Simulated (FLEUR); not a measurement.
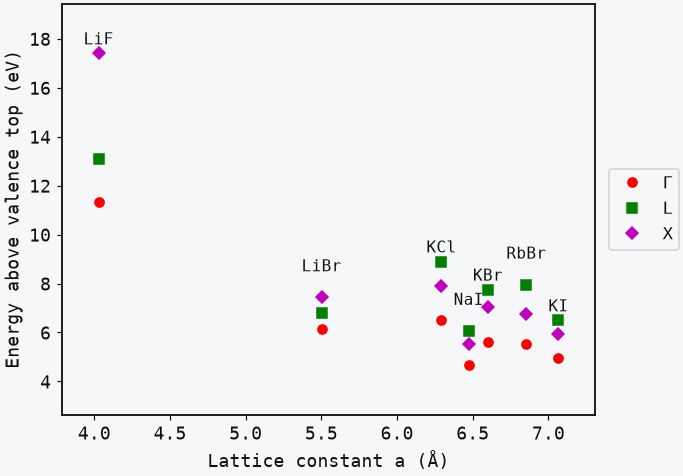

Lowest conduction level at each named k point, counted from the valence-band top at Γ, for seven rocksalt crystals against the lattice constant, each in its database cell. All by FLEUR with HSE06, without spin-orbit coupling, no moments; potentials: all-electron.

Does the value at Γ follow the lattice constant?

Loosely: it tends to fall by about 2.0 eV per Å (correlation −0.92). That rests on LiF alone: without it the correlation is −0.59. More than one element changes from compound to compound, so size isn't the only cause. The lowest value is 4.67 eV (NaI) and the highest 11.35 eV (LiF).

With the valence top at Γ, which of these have their lowest conduction level there too?

LiF, LiBr, KCl, NaI, KBr, RbBr and KI (direct among these points).

```csv
compound,a (Å),k mesh,Γ (eV),L (eV),X (eV)
LiF,4.028,6×6×6,11.35,13.09,17.40
LiBr,5.501,4×4×4,6.16,6.81,7.44
KCl,6.293,4×4×4,6.50,8.90,7.89
NaI,6.473,4×4×4,4.67,6.07,5.53
KBr,6.600,4×4×4,5.60,7.75,7.06
RbBr,6.854,4×4×4,5.52,7.96,6.75
KI,7.066,4×4×4,4.96,6.49,5.93
```

Core states are solved in the semilocal potential. Spin-orbit coupling is left out, which matters for I and Br. LiF, LiBr, KCl and NaI: the k mesh is coarse, so the values aren't converged, least of all with exact exchange. KBr: the k mesh is thin for exact exchange. The cells are as the databases list them, so they lie at different pressures for this functional.

Time and hardware: 7 timed runs behind this (HSE06 single point; inputs of 2 atoms) took 5.5 to 24 min of wall time each (median 17 min), on 2 threads of AMD EPYC 7R13 (Zen 3) or AMD EPYC 7R43 (Zen 3). Launch command: `inpgen -f crystal.txt -profile fastHighL; OMP_NUM_THREADS=2 fleur -warn_only`. The hosts were shared with other jobs, which can slow a run.
